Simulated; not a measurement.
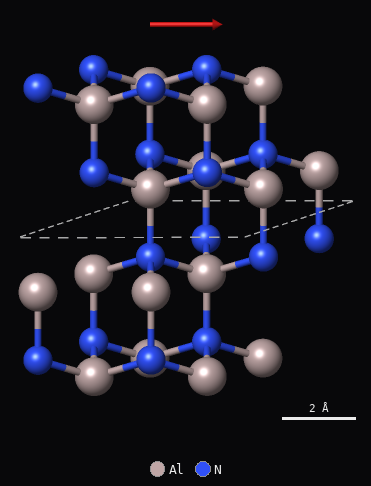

Energy scan for crystalline AlN (F-43m), in which the crystal above a cut along the (1 −1 1) plane of the conventional cell (between a plane of N below and one of Al above, 1.91 Å apart) is slid rigidly by fractions of an in-plane lattice vector 3.11 Å long (a generalised stacking fault). One cut stands in each cell, which starts 15.3 Å high; nothing is relaxed, and the dashed outline marks the cut, the arrow on top the direction of slip. The picture shows the perfect crystal around the cut (dashed). A ball-and-stick model of the layers on both sides of the cut, seen from the side, nearly along the cut plane.

The calculation used an electronic-structure code, DFT PBE, scalar-relativistic, plane waves, PAW. Set-up: plane-wave cutoff 420 eV; k-point mesh 8 × 8 × 2; occupations gaussian; smearing width 0.05 eV; no spin polarisation. Energies (free energies at the smearing named) are counted from the relaxed crystal.

```xyz
12
Lattice="2.2016 -2.2016 0.0000 2.2016 0.0000 -2.2016 8.8063 8.8063 8.8063" Properties=species:S:1:pos:R:3 pbc="T T T"
Al    8.8063    2.2016    2.2016
Al    4.4032    2.2016    2.2016
Al    8.8063    4.4032    4.4032
Al    4.4032   -2.2016   -2.2016
Al    8.8063    6.6048    6.6048
Al    4.4032    0.0000    0.0000
N     7.7056    3.3024    3.3024
N     3.3024    3.3024    3.3024
N     7.7056    5.5040    5.5040
N     3.3024   -1.1008   -1.1008
N     7.7056    7.7056    7.7056
N     3.3024    1.1008    1.1008
```

> Give the energy at each point (the slip: 0.00, 0.10, 0.20, 0.30, 0.40, 0.50, 0.60, 0.70, 0.80, 0.90, 1.00).

```csv
slip (fraction of the lattice vector),γ (mJ/m²)
0.00,0
0.10,195
0.20,754
0.30,1536
0.40,2234
0.50,2516
0.60,2234
0.70,1536
0.80,754
0.90,195
1.00,0
```

Points that are alike by symmetry were computed once.

The curve starts and ends at zero, since a full lattice vector restores the crystal. Its highest computed point is 2516 mJ/m² at slip 0.50, which the unstable stacking-fault energy of this rigid path equals or slightly exceeds. No local minimum shows among the points, so there is no metastable fault on this line. The path is symmetric about half-way. Relaxation across the fault would lower the values.

The computed profile (hollow markers are points alike by symmetry):

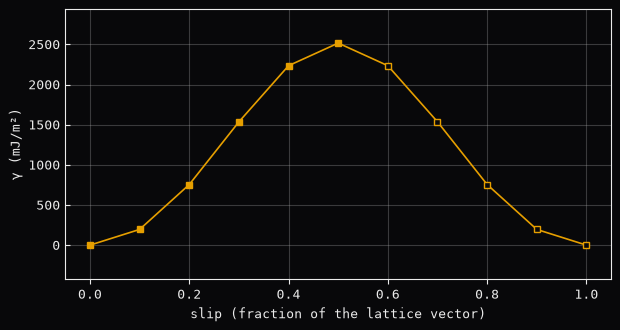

Time and hardware: 6 of the runs behind this (PBE single point; inputs of 12 atoms) needed 3.4 to 16 s of wall time each (median 11 s), on 2 threads of Arm Neoverse V2. Launch command: `dft run input.yaml --threads 2 --pin off --max-ram 5120MiB --backend cpu --events-out ev --progress --plain --runs-dir out`. The hosts were shared, and the program was a development build.
